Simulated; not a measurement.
## LiSi9O18: single-point calculation (part 2 of 2)

The same run, continued: LiSi9O18 (defect cell, 28 atoms in the cell); DFT, PBE, plane waves, PAW, spin-polarised; cutoff 420 eV, 2×2×2 k-mesh, Gaussian smearing of 0.01 eV, collinear spins. The structure derives from a Materials Project entry.

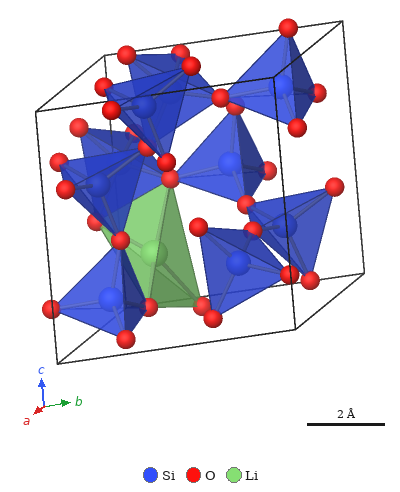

Fig. 1: The structure as given in the input (polyhedral view of the cell of the calculation, seen slightly off an axis; polyhedra are completed across the faces of the cell). An atom can appear more than once, as a periodic image.

## What the program printed, continued
```
SCF iter   1: F=—  HF=-16185.015557 eV  |F-HF|=—  |Δ(HF+E_count)|=         —  Δρ=6.17e-2 (↑5.91e-2 ↓6.17e-2)  dr2=5.19e1  dr2_m=5.19e-2  M=0.500 μB ∫|m|=0.508 μB  β_m=0.30  ethr=3.10e-3  ⟨swp⟩=6.0  Hψ=3572  notcnv=0  defer=72
preconditioner: auto → Kerker (q_TF=auto, 2.331 Å⁻¹)  [metal: Δε(μ)=0.004 eV  Ē_g=13.968 eV  σ=0.010 eV  W_gap=0.22  n_scr=88 (ndim 8)  ℏωp=19.9 eV  f_vac=0.018  D(μ)=35.80/eV (n_scr^D=438)]
spin=Collinear: Kerker preconditioning applied to the charge; magnetization (m = ρ↑ − ρ↓) channel mixes plain (no charge-response kernel on spin).
SCF iter   2: F=—  HF=-16173.996832 eV  |F-HF|=—  |Δ(HF+E_count)|=    1.10e1  Δρ=3.28e-2 (↑3.09e-2 ↓3.28e-2)  dr2=1.60e1  dr2_m=2.64e-2  M=0.500 μB ∫|m|=0.506 μB  β_m=0.30  ethr=3.10e-3  ⟨swp⟩=2.2  Hψ=1546  notcnv=0  defer=196
SCF iter   3: F=—  HF=-16170.185608 eV  |F-HF|=—  |Δ(HF+E_count)|=    3.81e0  Δρ=1.61e-2 (↑1.58e-2 ↓1.61e-2)  dr2=2.26e0  dr2_m=1.41e-2  M=0.500 μB ∫|m|=0.506 μB  β_m=0.30  ethr=3.10e-3  ⟨swp⟩=3.1  Hψ=1435  notcnv=0  defer=186
SCF iter   4: F=—  HF=-16169.923007 eV  |F-HF|=—  |Δ(HF+E_count)|=   2.63e-1  Δρ=3.34e-3 (↑2.79e-3 ↓3.34e-3)  dr2=2.76e-1  dr2_m=7.18e-3  M=0.500 μB ∫|m|=0.505 μB  β_m=0.30  ethr=1.54e-3  ⟨swp⟩=2.0  Hψ=1001  notcnv=0  defer=186
SCF iter   5: F=—  HF=-16169.929254 eV  |F-HF|=—  |Δ(HF+E_count)|=   6.25e-3  Δρ=2.96e-3 (↑2.83e-3 ↓2.96e-3)  dr2=1.77e-1  dr2_m=3.81e-3  M=0.500 μB ∫|m|=0.504 μB  β_m=0.30  ethr=1.87e-4  ⟨swp⟩=2.1  Hψ=689  notcnv=0  defer=186
SCF iter   6: F=—  HF=-16169.966681 eV  |F-HF|=—  |Δ(HF+E_count)|=   3.74e-2  Δρ=1.32e-3 (↑1.32e-3 ↓1.24e-3)  dr2=2.09e-2  dr2_m=2.04e-3  M=0.500 μB ∫|m|=0.503 μB  β_m=0.30  ethr=1.21e-4  ⟨swp⟩=3.9  Hψ=1333  notcnv=0  defer=186
SCF iter   7: F=—  HF=-16169.968694 eV  |F-HF|=—  |Δ(HF+E_count)|=   2.01e-3  Δρ=1.05e-3 (↑1.02e-3 ↓1.05e-3)  dr2=1.22e-2  dr2_m=1.10e-3  M=0.500 μB ∫|m|=0.503 μB  β_m=0.30  ethr=1.42e-5  ⟨swp⟩=3.5  Hψ=1091  notcnv=0  defer=186
Mixer restart at iter 7: flushing history
spin-set hold released at iteration 7 (site moments contracting): the magnetisation degrees of freedom join the quasi-Newton model from the next iteration; the mixer history was flushed
SCF iter   8: F=—  HF=-16169.971425 eV  |F-HF|=—  |Δ(HF+E_count)|=   2.73e-3  Δρ=7.97e-4 (↑7.83e-4 ↓7.97e-4)  dr2=9.51e-3  dr2_m=5.94e-4  M=0.500 μB ∫|m|=0.504 μB  β_m=0.65  ethr=8.30e-6  ⟨swp⟩=2.0  Hψ=687  notcnv=0  defer=186
SCF iter   9: F=—  HF=-16169.976289 eV  |F-HF|=—  |Δ(HF+E_count)|=   4.86e-3  Δρ=1.73e-4 (↑1.73e-4 ↓1.71e-4)  dr2=2.77e-3  dr2_m=8.06e-6  M=0.500 μB ∫|m|=0.505 μB  β_m=0.82  ethr=6.47e-6  ⟨swp⟩=3.2  Hψ=1204  notcnv=0  defer=186
SCF iter  10: F=—  HF=-16169.976002 eV  |F-HF|=—  |Δ(HF+E_count)|=   2.87e-4  Δρ=1.77e-4 (↑1.73e-4 ↓1.77e-4)  dr2=8.03e-4  dr2_m=3.58e-6  M=0.500 μB ∫|m|=0.504 μB  β_m=0.79  ethr=1.88e-6  ⟨swp⟩=2.0  Hψ=1000  notcnv=0  defer=186
SCF iter  11: F=—  HF=-16169.975772 eV  |F-HF|=—  |Δ(HF+E_count)|=   2.30e-4  Δρ=7.17e-5 (↑7.17e-5 ↓6.77e-5)  dr2=1.37e-4  dr2_m=1.55e-6  M=0.500 μB ∫|m|=0.504 μB  β_m=0.89  ethr=5.46e-7  ⟨swp⟩=2.4  Hψ=1093  notcnv=0  defer=186
SCF iter  12: F=—  HF=-16169.975832 eV  |F-HF|=—  |Δ(HF+E_count)|=   6.05e-5  Δρ=3.01e-5 (↑2.90e-5 ↓3.01e-5)  dr2=2.34e-5  dr2_m=1.39e-7  M=0.500 μB ∫|m|=0.504 μB  β_m=0.95  ethr=9.30e-8  ⟨swp⟩=2.0  Hψ=1015  notcnv=0  defer=186
SCF iter  13: F=—  HF=-16169.976332 eV  |F-HF|=—  |Δ(HF+E_count)|=   5.00e-4  Δρ=9.36e-6 (↑9.36e-6 ↓8.75e-6)  dr2=3.08e-6  dr2_m=1.91e-8  M=0.500 μB ∫|m|=0.504 μB  β_m=0.97  ethr=1.59e-8  ⟨swp⟩=2.0  Hψ=1260  notcnv=0  defer=186
SCF iter  14: F=—  HF=-16169.976333 eV  |F-HF|=—  |Δ(HF+E_count)|=   5.14e-7  Δρ=7.96e-6 (↑7.73e-6 ↓7.96e-6)  dr2=1.39e-6  dr2_m=1.04e-9  M=0.500 μB ∫|m|=0.504 μB  β_m=0.92  ethr=2.10e-9  ⟨swp⟩=2.0  Hψ=1067  notcnv=0  defer=186
SCF iter  15: F=—  HF=-16169.976333 eV  |F-HF|=—  |Δ(HF+E_count)|=   1.75e-7  Δρ=3.15e-6 (↑3.06e-6 ↓3.15e-6)  dr2=3.29e-7  dr2_m=8.25e-10  M=0.500 μB ∫|m|=0.504 μB  β_m=0.96  ethr=9.46e-10  ⟨swp⟩=2.0  Hψ=1078  notcnv=0  defer=186
SCF iter  16: F=—  HF=-16169.976333 eV  |F-HF|=—  |Δ(HF+E_count)|=   1.70e-8  Δρ=1.11e-6 (↑1.07e-6 ↓1.11e-6)  dr2=3.28e-8  dr2_m=2.86e-10  M=0.500 μB ∫|m|=0.504 μB  β_m=0.98  ethr=6.80e-11  ⟨swp⟩=15.0  Hψ=5033  notcnv=0
SCF iter  17: F=-16169.976333 eV  HF=-16169.976333 eV  |F-HF|=4.73e-9  |Δ(HF+E_count)|=   1.23e-8  Δρ=8.59e-7 (↑8.59e-7 ↓8.23e-7)  dr2=1.05e-8  dr2_m=7.67e-12  M=0.500 μB ∫|m|=0.504 μB  ethr=2.23e-11  ⟨swp⟩=3.2  Hψ=1974  notcnv=0
SCF 1 converged in 17 iterations: F = -16169.976333 eV  dr2 = 1.05e-8
  greatest PAW one-centre occupation: 1.000 electrons in one spin orbital (limit 2), on the Li atom at site 27 (counted from 0), in its partial waves of l = 0
SCF converged after 17 iterations
Magnetization: 0.5000 μB (73.7500 up, 73.2500 down)
Absolute magnetization: 0.5043 μB (∫|ρ↑−ρ↓|, with the PAW one-centre terms)
Spin contamination: 0.0001 ħ² per cell (⟨S²⟩ above its minimum at these occupations)
Per-site moments (μB) at R_I (Å): [(0.002714340680181066, 0.6694255933352865), (0.002563174812729347, 0.670660289968122), (0.00266996913794336, 0.6690043435668656), (0.0035835007012386426, 0.6666053588593467), (0.0037399471848788522, 0.6669900402854074), (0.002015459070568063, 0.6719398206262197), (0.002768121620547777, 0.6695918000154056), (0.002517044234332738, 0.6703056458565066), (0.002439388834284996, 0.6693204619881522), (0.007028234383204544, 0.6674332720730127), (0.007178273237024541, 0.6874714831951451), (0.0062056754138800916, 0.6698514344429206), (0.007116329347945028, 0.6666053588593467), (0.007375168758012542, 0.6881005886609095), (0.0055538742852593165, 0.6694255933352865), (0.005901042595934559, 0.6721195939399043), (0.006311113045231786, 0.6695918000154056), (0.005702991812948492, 0.6727222177792912), (0.007982974088532704, 0.6877356577686327), (0.006855431792086939, 0.6669900402854074), (0.005611278997727893, 0.6693204619881522), (0.007814965396850896, 0.6871059961922931), (0.007284754641592132, 0.6673061346773237), (0.006371461954308391, 0.6690043435668656), (0.0062676774774522844, 0.670991067708378), (0.005842947026472945, 0.6703056458565066), (0.006281110988964938, 0.671347671074393), (0.002388685781093477, 0.8165858073134508)]
Free energy (F): -16169.976333 eV
Harris-Foulkes:  -16169.976333 eV  (|F-HF|=4.73e-9)
Internal energy: -16169.974755 eV  (E = F + TS)
E sigma→0 (E₀):  -16169.975544 eV
Entropy (-TS):   -0.001578 eV (-0.056 meV/atom)
Fermi energy:    8.177783 eV
--- Per-component energies (eV) ---
  E_band       = -792.136558
  E_kinetic    = 3631.802020
  E_local      = -9484.752888  (includes V_loc(G=0)·N_el)
  E_nonlocal   = 1042.813300
  E_hartree    = 3430.146413
  E_xc         = -1845.985195
  E_vxc        = -2143.805163  (∫ρ·V_xc dr)
  E_paw        = -7498.811765  (= ΣΔE_a)
  E_vpaw       = -698.530467  (= ΣTr[D̂ρ^β])
  E_aug_tail   = 0.046214  (compensation charges beyond the density's cutoff)
  E_ewald      = -5445.232853
  E_smearing   = -0.001578  (= −TS)
  E_closure    = 0.000000  (closes the sum)
  Σ components = -16169.976333   (vs F -16169.976333, Δ=0.00e0)
--- Forces (eV/Å), atoms counted from 1 ---
  atom   1  Si    -0.02461254     0.01389607    -0.01512587
  atom   2  Si     0.00690608    -0.00123916     0.00944565
  atom   3  Si    -0.00523112     0.00154576     0.01368045
  atom   4  Si     0.01828960     0.01251582     0.00820083
  atom   5  Si     0.00463790     0.01155434     0.00592447
  atom   6  Si     0.00206217     0.00351630    -0.00613510
  atom   7  Si    -0.00277436    -0.01255959     0.00393023
  atom   8  Si    -0.00870476     0.00411540    -0.01022275
  atom   9  Si     0.01941458    -0.01160780    -0.01598373
  atom  10  O     -0.00306371    -0.00119388     0.00493955
  atom  11  O      0.00117765     0.00179232     0.00073376
  atom  12  O     -0.00135741     0.00112714     0.00342388
  atom  13  O      0.00018770    -0.00013548    -0.00067190
  atom  14  O      0.00068525    -0.00164084    -0.00618017
  atom  15  O      0.00313993    -0.00136007     0.00223676
  atom  16  O     -0.00392011    -0.00011427     0.00528860
  atom  17  O     -0.00056760    -0.00100492     0.00079844
  atom  18  O      0.00641384    -0.00172968     0.00851190
  atom  19  O     -0.00685438     0.00466420    -0.00867812
  atom  20  O      0.00184358     0.00079127     0.00243307
  atom  21  O     -0.00046017     0.00276899     0.00070117
  atom  22  O      0.00345028    -0.00793362    -0.00054483
  atom  23  O      0.00119208     0.00016755    -0.00296051
  atom  24  O     -0.00047962    -0.00204435     0.00124547
  atom  25  O      0.00288389    -0.00077268    -0.00051444
  atom  26  O      0.00064682     0.00276114    -0.00486158
  atom  27  O     -0.00406550     0.00071519    -0.00005645
  atom  28  Li    -0.01083173    -0.01858907     0.00044422
  max |Σ_I F_I| component: 8.33e-6 eV/Å
--- Band table (eV; the first three rows and the last of 8) ---
  k-point 0 ↑: bands = ["-40.8149", "-17.2566", "-16.9468", "-16.7331", "-16.6265", "-16.4896", "-16.3218", "-16.1779", "-16.0122", "-15.5934", "-15.5279", "-15.4856", "-15.4101", "-15.3917", "-15.3793", "-15.3260", "-15.3022", "-15.2695", "-15.2567", "-7.3378", "-6.7489", "-6.1820", "-5.7250", "-5.4263", "-4.9849", "-4.9296", "-4.8511", "-3.9105", "-3.6989", "-3.6564", "-3.5878", "-3.4372", "-3.4032", "-3.1239", "-3.0818", "-2.8307", "-2.5993", "-1.4189", "-1.3588", "-1.2501", "-1.1366", "-1.0519", "-0.9727", "-0.8238", "-0.7233", "-0.6602", "-0.5487", "-0.4729", "-0.2665", "-0.2003", "-0.1146", "-0.0884", "-0.0435", "-0.0021", "0.0984", "0.1382", "0.1900", "0.2435", "0.4898", "0.5193", "0.6658", "0.7244", "0.8037", "0.9373", "0.9732", "1.1077", "1.2186", "1.3244", "1.3822", "1.4570", "1.6077", "1.6715", "1.7926", "7.6541", "9.6654", "9.7543", "9.9078", "10.0300", "10.3078", "10.3819", "10.6064", "10.6537", "11.0342", "11.1297", "11.2037", "11.3096", "11.3731", "11.5001", "11.6260", "11.7164", "11.7847", "11.9588", "12.1286", "12.2297", "12.3321", "12.4483", "12.6447", "12.8781", "13.1508", "13.1779", "13.3410", "13.4117", "13.5301"]
  k-point 1 ↑: bands = ["-40.8149", "-17.1703", "-16.9968", "-16.8700", "-16.6579", "-16.4912", "-16.2595", "-16.0569", "-15.9096", "-15.7145", "-15.5184", "-15.4845", "-15.4681", "-15.3902", "-15.3705", "-15.3218", "-15.3009", "-15.2771", "-15.2530", "-7.0593", "-6.6982", "-6.6093", "-5.8835", "-5.5821", "-5.0596", "-4.6223", "-4.4834", "-3.9869", "-3.6978", "-3.6155", "-3.5747", "-3.4256", "-3.3554", "-3.2329", "-2.9577", "-2.8396", "-2.7999", "-1.3933", "-1.3543", "-1.2608", "-1.2103", "-1.1815", "-0.9830", "-0.8673", "-0.6602", "-0.6152", "-0.4709", "-0.4271", "-0.3553", "-0.2891", "-0.2495", "-0.1787", "0.0366", "0.0905", "0.1768", "0.2227", "0.3020", "0.3083", "0.4316", "0.5624", "0.6292", "0.6646", "0.7939", "0.9100", "1.0294", "1.0729", "1.2135", "1.3004", "1.4429", "1.5214", "1.5501", "1.6895", "1.7325", "8.1679", "9.0795", "9.3533", "9.8510", "10.0806", "10.2929", "10.5410", "10.6547", "10.7854", "10.8877", "11.0298", "11.1604", "11.2203", "11.3418", "11.4631", "11.5789", "11.7864", "11.8659", "11.9384", "12.0471", "12.1013", "12.1990", "12.5312", "12.9750", "13.0471", "13.2039", "13.3776", "13.4741", "13.6210", "13.6793"]
  k-point 2 ↑: bands = ["-40.8149", "-17.1569", "-17.0022", "-16.8813", "-16.6752", "-16.4778", "-16.2777", "-15.9883", "-15.9281", "-15.7313", "-15.5208", "-15.4932", "-15.4645", "-15.3979", "-15.3536", "-15.3374", "-15.2964", "-15.2729", "-15.2562", "-7.0461", "-6.7017", "-6.5692", "-5.9423", "-5.6064", "-5.1102", "-4.6155", "-4.4061", "-3.9249", "-3.7136", "-3.6743", "-3.5792", "-3.4136", "-3.3364", "-3.1843", "-2.9368", "-2.8673", "-2.8453", "-1.4196", "-1.3754", "-1.2900", "-1.1965", "-1.1141", "-1.0154", "-0.8569", "-0.6712", "-0.5919", "-0.5280", "-0.3908", "-0.3746", "-0.2840", "-0.2551", "-0.1414", "0.0463", "0.1081", "0.1317", "0.1822", "0.3068", "0.3747", "0.4316", "0.5306", "0.6401", "0.7077", "0.8324", "0.9089", "0.9645", "1.0645", "1.2410", "1.2986", "1.4189", "1.4907", "1.6007", "1.6672", "1.7273", "8.1744", "9.1211", "9.3610", "9.8013", "10.1074", "10.3159", "10.4584", "10.6946", "10.7465", "10.8614", "11.0109", "11.1684", "11.2482", "11.3721", "11.4330", "11.6810", "11.8097", "11.8480", "11.9622", "12.1069", "12.1310", "12.2219", "12.4498", "12.9113", "12.9831", "13.1510", "13.3505", "13.4323", "13.5897", "13.6505"]
  k-point 3 ↓: bands = ["-40.8077", "-17.1396", "-16.9842", "-16.8623", "-16.6630", "-16.4596", "-16.2611", "-15.9706", "-15.9130", "-15.7198", "-15.5020", "-15.4738", "-15.4515", "-15.3840", "-15.3425", "-15.3169", "-15.2807", "-15.2673", "-15.2388", "-7.0227", "-6.6869", "-6.5550", "-5.9097", "-5.5840", "-5.1296", "-4.5603", "-4.3892", "-3.8998", "-3.7375", "-3.6659", "-3.5259", "-3.3935", "-3.3376", "-3.1716", "-2.9249", "-2.8406", "-2.8318", "-1.3977", "-1.3636", "-1.2584", "-1.1693", "-1.1138", "-0.9864", "-0.8272", "-0.6653", "-0.5831", "-0.4875", "-0.3928", "-0.3407", "-0.2759", "-0.2423", "-0.1124", "0.0623", "0.1151", "0.1494", "0.2094", "0.3195", "0.3715", "0.4486", "0.5413", "0.6653", "0.7564", "0.8184", "0.9333", "0.9751", "1.0637", "1.2346", "1.3611", "1.4267", "1.4921", "1.6263", "1.6724", "1.7414", "8.2313", "9.1389", "9.4131", "9.9091", "10.1554", "10.3122", "10.5685", "10.7326", "10.7790", "10.8995", "11.1488", "11.1876", "11.3164", "11.4122", "11.4840", "11.7016", "11.8414", "11.9485", "12.0109", "12.1089", "12.2132", "12.2407", "12.4977", "12.8916", "13.0474", "13.1745", "13.3199", "13.4970", "13.6514", "13.7330"]
```

## Key numbers

- outcome: converged
- electrons treated: 147
- free energy: −16169.9763 eV
- Fermi energy: 8.178 eV
- gap on the k-point mesh: none (metallic)
- net moment of the cell: 0.50 μB
- integrated absolute moment: 0.50 μB
- largest force (length of the vector): 0.032 eV/Å
- hardware: 4 threads of Arm Neoverse V2, 24 GiB of memory available, shared host
- wall time: 14 s (CPU time 52 s)
- peak memory: 1.1 GiB

## Notes

Settings noted for this run: scf.initial_density.chi_scale set to 0.1.
